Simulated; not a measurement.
# NaFeO2: what the fields show

Input file:

```
crystal:
  lattice:
    - [1.526946119, 0.8815827528, 5.428146871]
    - [-1.526946119, 0.8815827528, 5.428146871]
    - [0.0, -1.7631655057, 5.428146871]
  atoms:
    - { symbol: Na, position: [0.0, 0.0, 0.0] }
    - { symbol: Fe, position: [0.5, 0.5, 0.5], spin: 4.18 }
    - { symbol: O, position: [0.7656796117, 0.7656796117, 0.7656796117], spin: 0.4 }
    - { symbol: O, position: [0.2343203883, 0.2343203883, 0.2343203883], spin: 0.4 }
basis:
  ecutwfc: 420
kpoints:
  mp_grid: { grid: [18, 18, 18] }
hamiltonian:
  xc: pbe
scf:
  occupations: { method: gaussian, width: 0.1 }
output:
  forces: true
  stress: true
  eigenvalues: true
  populations: true
  write_density: true
  write_potential: true
  elf: true
  volumetric_format: npy
magnetization:
  spin_polarized: true
relax:
  adjacent_minimum: "off"
  f_tol: 0.01
  max_steps: 80
  cell: { stress_tol: 0.05 }
```

Run with:

```sh
dft run input.yaml --threads 1 --pin off --max-ram 2560MiB --backend cpu --events-out ev --progress --plain --runs-dir out
```

Below, planes, directions and counts refer to the conventional cell (a = 3.06 Å, b = 3.06 Å, c = 16.28 Å, α = 90.00°, β = 90.00°, γ = 120.00°).

Space group R-3m; a structure from a database of computed crystals, not necessarily the ambient phase; started from the database_166 prototype, which need not be the ambient phase; spin-polarised.

Computed with DFT PBE, scalar-relativistic, plane waves, PAW.

The density is the valence pseudo-density of a PAW calculation; it isn't the true density close to the nuclei.

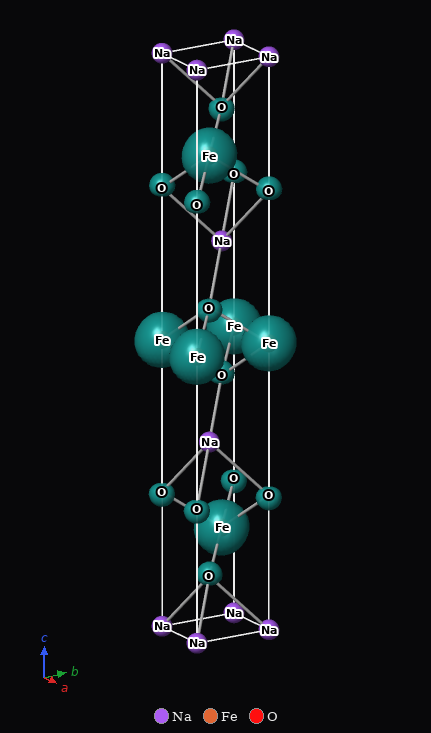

Figure 1. Isosurfaces of the magnetisation density (up minus down) at +0.4 (teal) and −0.4 e/Å³ (pink), seen slightly off an axis. Sticks mark near contacts.

Question: Which atoms carry the moments, and with what signs?

Answer: The spin density sits on Fe: +3.8 μB (×3) in one cell of 12 atoms, with smaller moments on other sites: O (up to +0.38 μB): parallel moments, as they must be, since the calculation's own cell holds one magnetic site. The cell of the calculation (4 atoms) carries 5.0 μB of net spin moment. Only one sign reaches the isovalue.

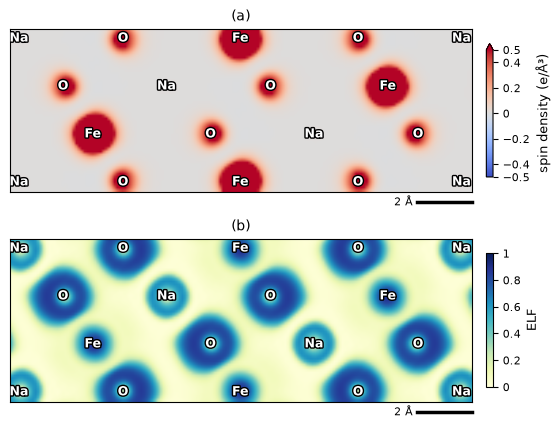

Figure 2. (a) spin density (up minus down); (b) ELF on the (110) plane of the conventional cell.

Question: Describe what can be read from this map.

Answer:
- Atoms in the plane: Na, Fe and O.
- Fe–O (2.08 Å): the ELF peaks at about 0.80 in the valence shell of O, 0.6 Å from its nucleus, and is about 0.20 at the midpoint; no shared electron pair shows on this line.
- Na–O (2.39 Å): the ELF is about 0.10 at the midpoint: no localised pair shows between them.
- The features right at Na and Fe lie inside the PAW spheres, where the map follows smoothed inner orbitals and isn't to be read closely.

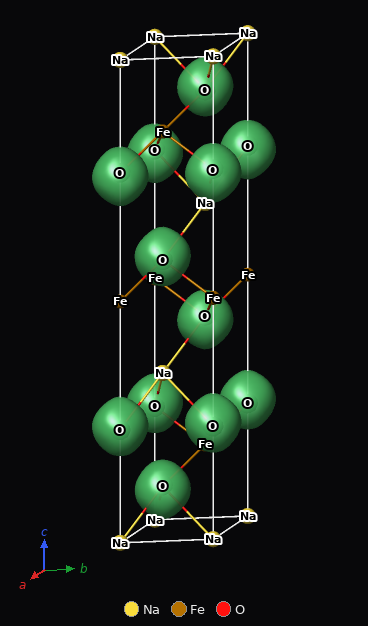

Figure 3. Isosurface of the ELF at 0.65 (green), seen slightly off an axis. Core shells and regions of very low density are left out. Sticks mark near contacts.

Question: What do the ELF domains correspond to?

Answer: At this value the surface marks out six regions wrapped around O (the valence shell of each), counted in one cell of 12 atoms. Regions shared between cells count once.

Question: Metal or insulator at this level of theory?

Answer: It has no gap at the Fermi level in this calculation; for some compounds with open d or f shells that is a failure of the functional, or of the magnetic order tried, and not a property.

Time and hardware: the PBE cell relaxation behind this (4 atoms in its input) took 6.5 min of wall time on one thread of Arm Neoverse V2, with a peak memory of 1.1 GiB. The host was shared, so the time is rough. The program was a development build.
